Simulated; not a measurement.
System: BP, space group P6_3mc (No. 186).

Input file:
```
crystal:
  lattice:
    - [3.1883156361, 0.0, 0.0]
    - [-1.5941578181, 2.7611623362, 0.0]
    - [0.0, 0.0, 5.29007353]
  atoms:
    - { symbol: P, position: [0.3333333333, 0.6666666667, 0.37459266] }
    - { symbol: P, position: [0.6666666667, 0.3333333333, 0.87459266] }
    - { symbol: B, position: [0.3333333333, 0.6666666667, 0.00040734] }
    - { symbol: B, position: [0.6666666667, 0.3333333333, 0.50040734] }
hamiltonian:
  xc: pbe
  pseudopotentials: { kind: paw }
kpoints:
  mp_grid: { grid: [8, 8, 4] }
scf:
  occupations: { method: fixed }
output:
  eigenvalues: true
dielectric:
  method: response
```

Run as:
```bash
dft run input.yaml --threads 2 --pin off --max-ram 5632MiB --backend cpu --events-out ev --progress --plain --runs-dir out
```

Method: Born effective charges by linear response at the zone centre, in units of the proton charge, Cartesian axes of the given cell; plane-wave DFT, no spin polarisation. Level: PBE.

k mesh 8×8×4; occupations fixed; potentials built-in PAW; wave cutoff 420 eV; density cutoff 1680 eV; program settings xc grid level 2, xc grid task field_response.

Predict the mean Born effective charge of each atom. The cases: P 1; P 2; B 1; B 2.

All are equal in size, 0.55 e, and the charges add up to 0.00 e. The charges are isotropic. The Born charge zz, in e, is 0.548 for P 1, 0.548 for P 2, −0.548 for B 1 and −0.548 for B 2.

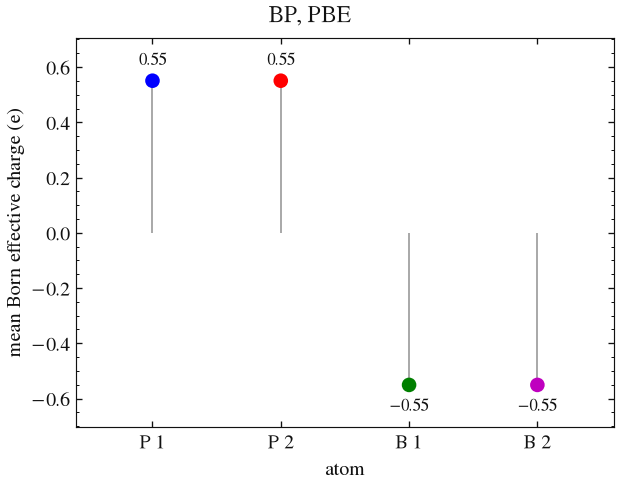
